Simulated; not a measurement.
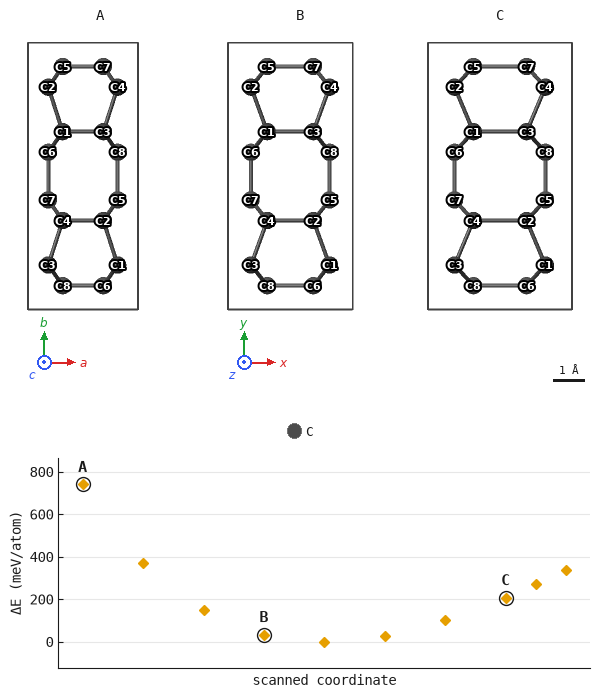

A scan of crystalline C (Cmmm) along one coordinate. x, y and z are the Cartesian axes of the input. The picture is a ball-and-stick view of the conventional cell (2 times the calculation's cell), repeated 1 × 1 × 2 with one cell outlined, seen along the c axis. Lengths and directions refer to the drawn axes.

All numbers below come from DFT LDA, scalar-relativistic, plane waves, PAW. (plane-wave cutoff 420 eV; k-point mesh 6 × 6 × 10; occupations gaussian; smearing width 0.05 eV; no spin polarisation). Energies (free energies at the smearing named) are counted from the relaxed crystal.

What is being scanned?

Answer. The cell is strained along x alone, with the atoms kept at their fractional coordinates. In the frames the strain is −0.15 (A), −0.0375 (B), 0.1125 (C). Of the computed points the lowest is at the strain 0.00, 0 meV/atom. The distortion keeps the space group Cmmm. At the strain −0.15 the cell of the drawing goes a 4.207 → 3.576 Å.

Time and hardware: 10 of the runs behind this (LDA single point; inputs of 8 atoms) needed 6 to 13 s of wall time each (median 7.9 s), on 2 threads of Intel Xeon at 2.5 GHz (Skylake/Cascade Lake). The hosts were shared with other jobs. The program was a development build.
